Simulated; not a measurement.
A point defect in Al2GaN3. A set of calculations on one system.

Supercell: a = 6.26 Å, b = 8.28 Å, c = 10.59 Å, α = 73.79°, β = 81.50°, γ = 79.10°.

Method: DFT PBE, scalar-relativistic, plane waves, PAW.

Core electrons are frozen (PAW), so the maps are meaningful between the atoms, not at the nuclei.

## 1. The defect

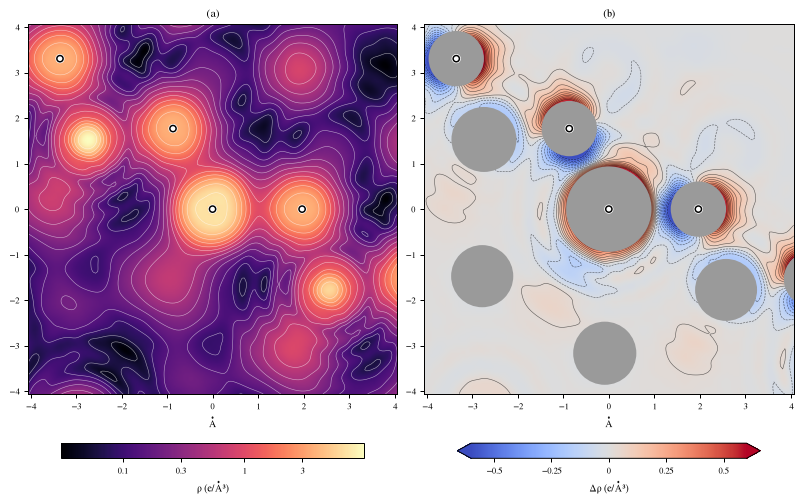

A point defect in Al2GaN3, in a 48-site supercell (relaxed): (a) valence pseudo-density and (b) its difference from the perfect crystal, on a plane through the defect site (centre) and two of its neighbours; periodic copies of the defect may show near the edges. Circles mark nuclei; grey discs cover the cores in (b).

Host space group Cm; k mesh 2×2×1, Gaussian smearing of 0.05 eV; spin-polarised. The host cell comes from a database of computed structures, not from a measurement. Periodic copies of the defect are only 6.3 Å apart, so its states may overlap. The defect started at one place with small seeded moments; other sites and spin states weren't tried.

**Which defect is it: interstitial Li, interstitial H or Re on a gallium site?**

Re on a gallium site: the site holds an atom whose density differs from that of its host twins. Counted by group (filled d shells left out), the cell holds 4 valence electrons more than the perfect one, and no moment.

## 2. States near the Fermi level

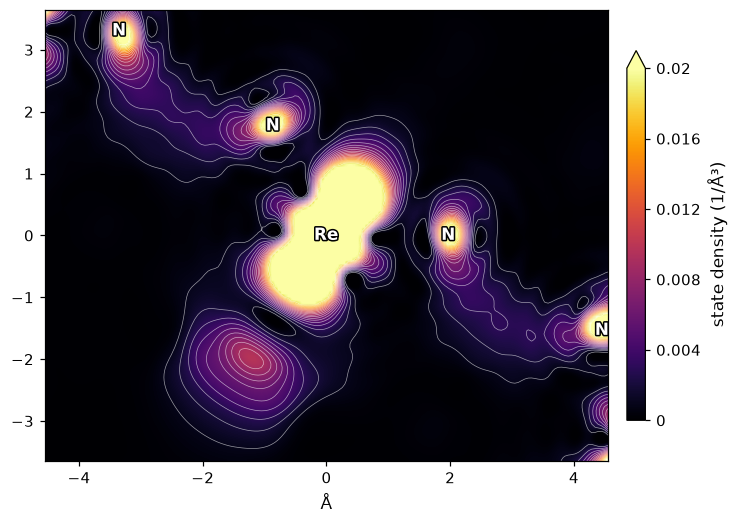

Re on a gallium site in Al2GaN3 (48-site supercell, relaxed). Density of the Kohn–Sham states between −0.54 and −0.24 eV from the Fermi level (set midway between the highest filled and lowest empty level), scaled to one electron: a map on a plane through the defect site (centre) and two of its neighbours; periodic copies of the defect may show near the edges.

**Is this a localised defect state, and where does it sit?**

The summed density of these states is localised: about 90 % of it stands above the even share that like atoms far from the site hold, and about 85 % lies on the five atoms within 2.3 Å of the site, out of 48. The largest shares are on the Re atom at the site (55 %), three N atoms 2.0 Å from the site (20 % together) and one N atom 2.2 Å from the site (under 10 %).
Shares are sums over atomic cells sized by the Bader volumes.
Projected on a minimal set of atomic orbitals, a measure other than the cells, its character is Re 5d (70 %) and N 2p (20 %).
The window holds 4 spin-orbitals, filled.
The perfect supercell's gap on this k mesh is 3.3 eV (semilocal functionals narrow gaps, and a coarse mesh can miss the band edges).

## 3. Changing the charge

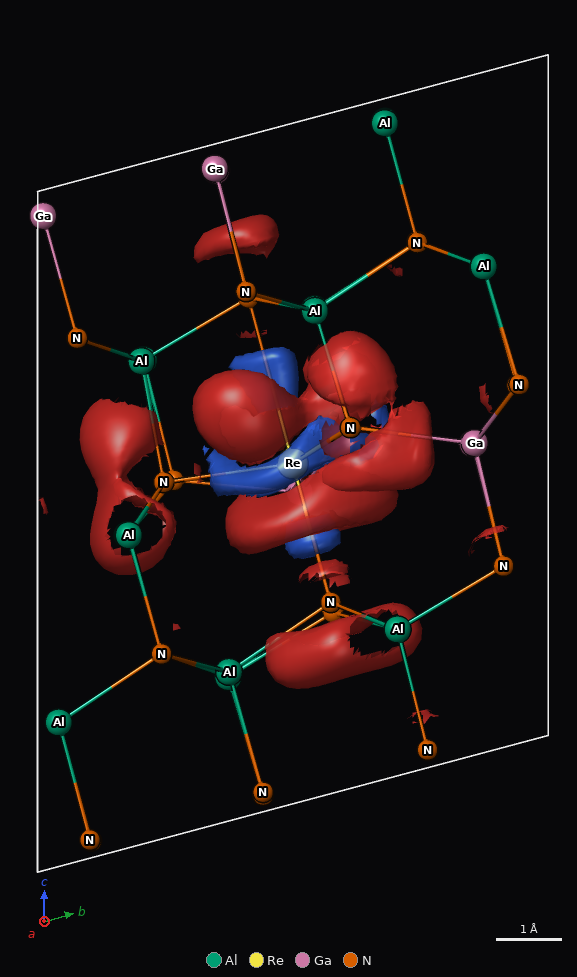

*Re on a gallium site in Al2GaN3 (48-site supercell, charge +1 at the neutral defect's positions). Change of density from the neutral defect, for each electron removed, positive where density is lost: red surfaces at +0.008 and blue ones at −0.008 1/Å³, in the supercell (defect at the centre) seen along the a axis (the regions close to the nuclei are left out). Cores are masked to 0.8 Å (Al), 0.9 Å (Re), 0.8 Å (Ga) and 0.6 Å (N).*

Host space group Cm; k mesh 2×2×1, Gaussian smearing of 0.05 eV; spin-polarised; the charge is compensated by a uniform background, with no correction for the cell's size. The Re atom has relaxed 0.4 Å away from where it was put; distances are from its end position. The host cell comes from a database of computed structures, not from a measurement. Periodic copies of the defect are only 6.3 Å apart, so its states may overlap. The defect started at one place with small seeded moments; other sites and spin states weren't tried.

**Where does the charge come from or go?**

The map is the change of the whole density, so it holds the host's screening as well as the carrier: about 35 % of it stands above the even share that like atoms far from the site hold, and about 40 % lies on the five atoms within 2.3 Å of the site, out of 48. The largest shares are on the Re atom at the site (15 %), one N atom 2.0 Å from the site (under 10 %), one N atom 2.2 Å from the site (under 10 %) and two N atoms 2.0 Å from the site (10 % together).
- Shares are sums over atomic cells sized by the Bader volumes.
- The moment goes from 0.0 to 1.0 μB.
- The moment changes by about one μB, so the electron removed is of one spin; this alone doesn't say whether it belongs to the defect or to a host band.

Run times: 3 min (neutral defect), 4.8 s (perfect supercell), 45 s (state densities) and 3.1 min (charged defect), on 4 threads of AMD EPYC 7R43 64-Core Processor (Zen 3), with other jobs on the host.
